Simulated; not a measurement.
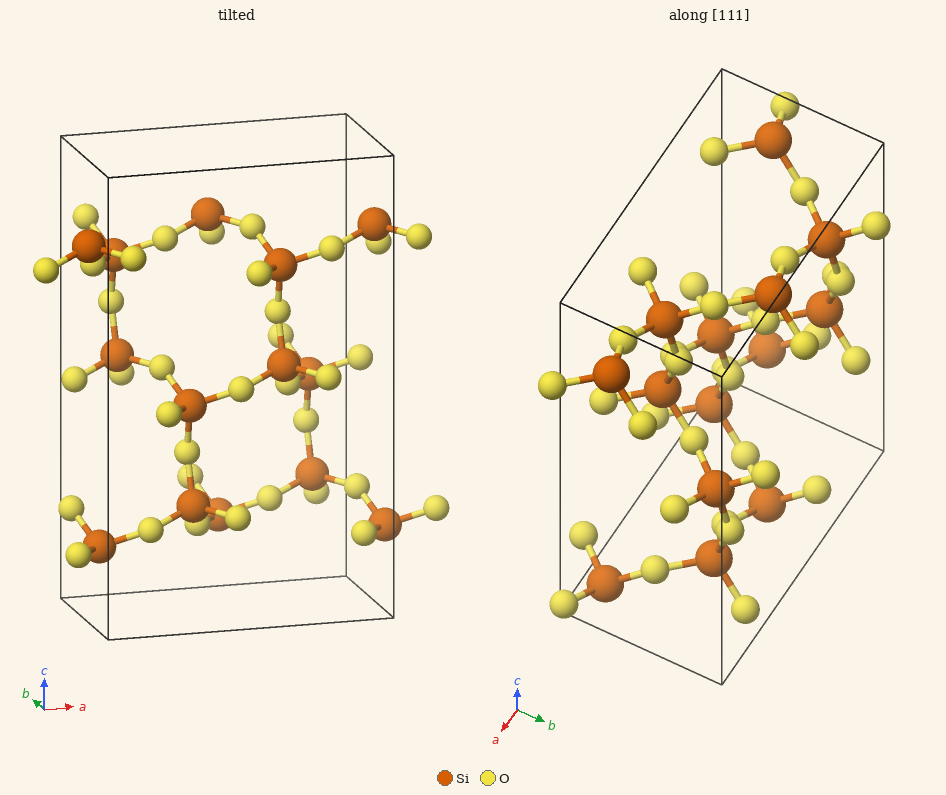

The figure gives a ball-and-stick picture of the atoms, viewed slightly off an axis and along [111]. The parallelepiped is the conventional unit cell. A few atoms beyond the faces are included. Cell: a = 8.928 Å, b = 5.027 Å, c = 14.347 Å, α = 90.00°, β = 90.00°, γ = 90.00°.

Describe the crystal.

- The formula is Si6O11.
- The symmetry is that of C2 (No. 5), on a base-centred monoclinic lattice.
- There are 34 atoms in the cell: 12 Si, 22 O.
- The neighbours of O are two Si in a bent arrangement at about 1.6 Å. Si takes three kinds of site: 4c with three O in a trigonal pyramidal arrangement at about 1.6 Å; 4c with four O in a tetrahedral arrangement at about 1.6 Å; 4c with four O in a tetrahedral arrangement at about 1.6 Å.
- The contacts within bonding distance build Si6O11 layers parallel to (001).

The cell started as a structure based on an entry of the Crystallography Open Database, from which, or from its relaxed cell, a slab was cut. Earlier steps of the study, as a rule a relaxation of our own, may have changed the cell and positions, so they can lie some per cent off the listed ones. The program was used for an electronic-structure calculation on it.

At this level of theory the run's own cell isn't at rest (forces up to 1.1 eV/Å), so its distances can differ from those at equilibrium, the more so the softer the solid.

Run time: the PBE single point behind this (17 atoms in its input) took 28 s on 2 threads of Arm Neoverse V1, with a peak memory of 0.71 GiB. The command was `dft run input.yaml --threads 2 --pin off --max-ram 5120MiB --backend cpu --events-out ev --progress --plain --runs-dir out`. The host was shared, and the program was a development build.
